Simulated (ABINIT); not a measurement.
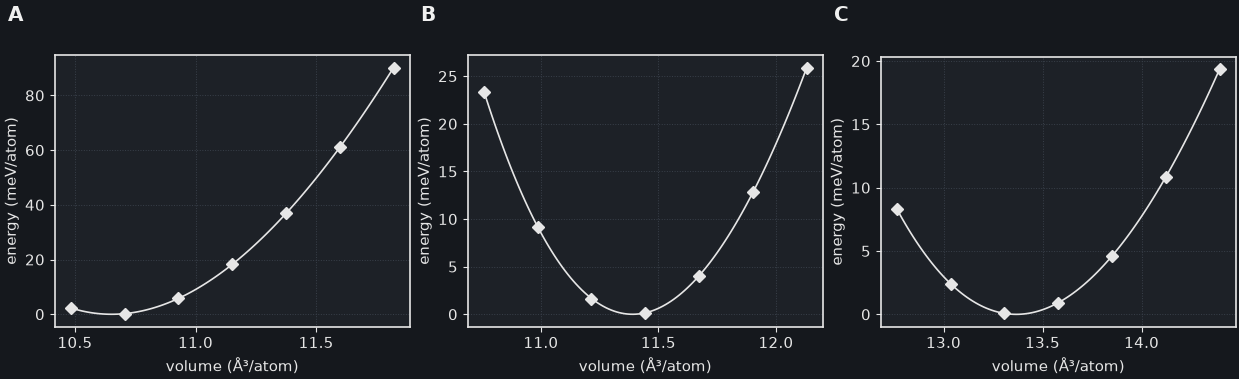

Each panel shows the energy against volume for one of these solids: CaF₂, Fm-3m (No. 225); GaN, F-43m (No. 216); HfO₂, Fm-3m (No. 225).

Computed with ABINIT 10.8.3: plane-wave DFT, no spin polarisation; energies at scaled volumes of the given cell, shape and fractions fixed, counted from the fit's minimum, third-order Birch-Murnaghan fit. Level: r2SCAN.

Match the panels to the solids.

Answer. A is HfO₂ (energy from 0.23 meV/atom to 90.17 meV/atom, V0 10.65 Å³/atom, B0 270 GPa); B is GaN (energy from 0.15 meV/atom to 25.91 meV/atom, V0 11.39 Å³/atom, B0 193 GPa); C is CaF₂ (energy from 0.08 meV/atom to 19.35 meV/atom, V0 13.37 Å³/atom, B0 90.1 GPa).

For CaF₂, limits of the calculation: coarse k mesh; meta gga on norm conserving file of another functional; pressures at fixed basis lie under the slope of the energies.

For GaN, limits of the calculation: meta gga on model core; meta gga on norm conserving file of another functional; pressures at fixed basis lie under the slope of the energies.

For HfO₂, limits of the calculation: coarse k mesh; meta gga on model core; meta gga on norm conserving file of another functional; pressures at fixed basis lie under the slope of the energies.

Cost: 3 timed runs behind this (r2SCAN equation of state; inputs of 2 to 3 atoms) needed 1.8 to 17 min of wall time each, on 4 MPI ranks of various Arm Neoverse processors. Launch command: `mpirun --bind-to none -np 4 abinit run.abi > log 2>&1`. The hosts were shared with other jobs, which can slow a run.
